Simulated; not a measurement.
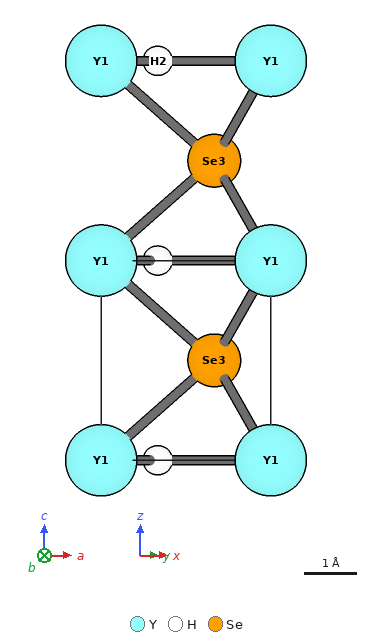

A crystal of YHSe (P-6m2): the ratio of the cell's length along z to its lengths across, counted as 1 for the reference, is changed at fixed volume (a c/a path), with the atoms kept at their fractional coordinates. x, y and z are the Cartesian axes of the input. The picture shows the reference cell. Style: ball-and-stick. Shown: the cell of the calculation, repeated 1 × 2 × 2 with one cell outlined, along the b axis.

Theory: DFT r2SCAN, scalar-relativistic, plane waves, PAW. Settings: plane-wave cutoff 500 eV; k-point mesh 9 × 9 × 8; occupations gaussian; smearing width 0.05 eV; no spin polarisation. Energies (free energies at the smearing named) are counted from the cell as listed in its source, which wasn't relaxed.

Input file:
```yaml
crystal:
  lattice:
    - [3.8409313358, 0.0, 0.0]
    - [-1.9204656679, 3.326344111, 0.0]
    - [0.0, 0.0, 3.91554956]
  atoms:
    - { symbol: "Y", position: [0.0, 0.0, 0.0] }
    - { symbol: H, position: [0.3333333333, 0.6666666667, 0.0] }
    - { symbol: Se, position: [0.6666666667, 0.3333333333, 0.5] }
basis:
  ecutwfc: 500
kpoints:
  mp_grid: { grid: [9, 9, 8] }
hamiltonian:
  xc: r2scan
scf:
  occupations: { method: gaussian, width: 0.05 }
output:
  forces: true
  stress: true
  eigenvalues: true
```

Launched with:
```bash
dft run input.yaml --threads 1 --pin off --max-ram 1228MiB --backend cpu --events-out ev --progress --plain --runs-dir out
```

### Predict the energy profile (the relative ratio: 0.85, 0.92, 0.96, 1.00, 1.05, 1.10, 1.20).

```csv
axial ratio over its reference value,E − E(ref) (meV/atom)
0.85,142.1
0.92,38.4
0.96,9.6
1.00,0.0
1.05,12.4
1.10,49.3
1.20,188.5
```

Of the computed points the lowest is at the relative ratio 1.00, 0.0 meV/atom. At the ends of the scan the energy is 142.1 meV/atom (0.85) and 188.5 meV/atom (1.20). The distortion keeps the space group P-6m2. At the relative ratio 1.20 the cell of the drawing goes a 3.841 → 3.614 Å, b 3.841 → 3.614 Å, c 3.916 → 4.422 Å.

The computed profile:

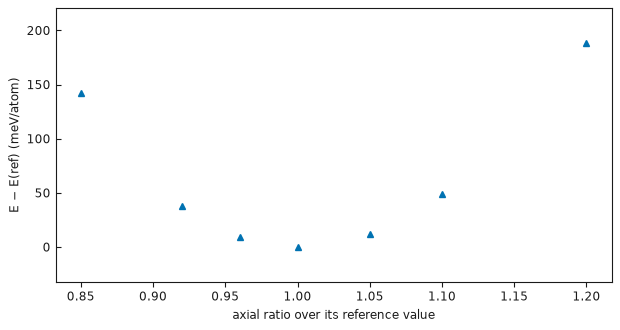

Cost: 7 of the runs behind this (r2SCAN single point; inputs of 3 atoms) took 10 to 14 s of wall time each (median 12 s), on one thread (processor not recorded). The program was a development build.
